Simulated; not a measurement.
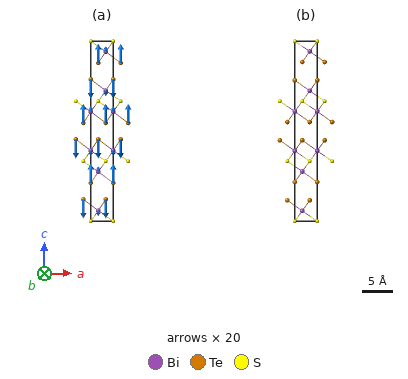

The structure of a crystal of Bi2Te2S (set up in R-3m) before (left) and after (right) a relaxation, at one scale. The blue arrows give the displacements, 20 times their true length.

A ball-and-stick model of the conventional cell (3 times the calculation's cell), seen along the b axis. Lengths and directions refer to the drawn axes.

Case: the database's cell, atoms relaxed.

Computed with DFT PBE, scalar-relativistic, plane waves, PAW. Set-up: plane-wave cutoff 420 eV; k-point mesh 6 × 6 × 6; occupations gaussian; smearing width 0.02 eV; no spin polarisation; atoms relaxed in a fixed cell; force threshold 0.01 eV/Å; at most 40 steps.

What changed between the two?

Over 4 accepted moves (5 points after the start) the energy falls by 19.3 meV per atom. The largest force component goes from 0.71 to 0.0045 eV/Å. 1 step only repeated the SCF at the same geometry. The largest moves, 0.16 Å, are those of Te atoms. By element the largest moves are Te 0.16 Å, Bi 0.05 Å. S stays in place. The cell doesn't change. Near-neighbour distances that change, for instance: Bi–Te 3.129 → 3.061 Å, Bi–S 3.058 → 3.032 Å. Bond angles that change, for instance: Bi–Te–Bi 87.5° → 89.9°, Te–Bi–Te 87.5° → 89.9°. The space group stays R-3m (No. 166). Cost: 42 s on 1 thread of Intel(R) Xeon(R) Platinum 8488C (Sapphire Rapids), on a shared host, peak memory 0.53 GiB.
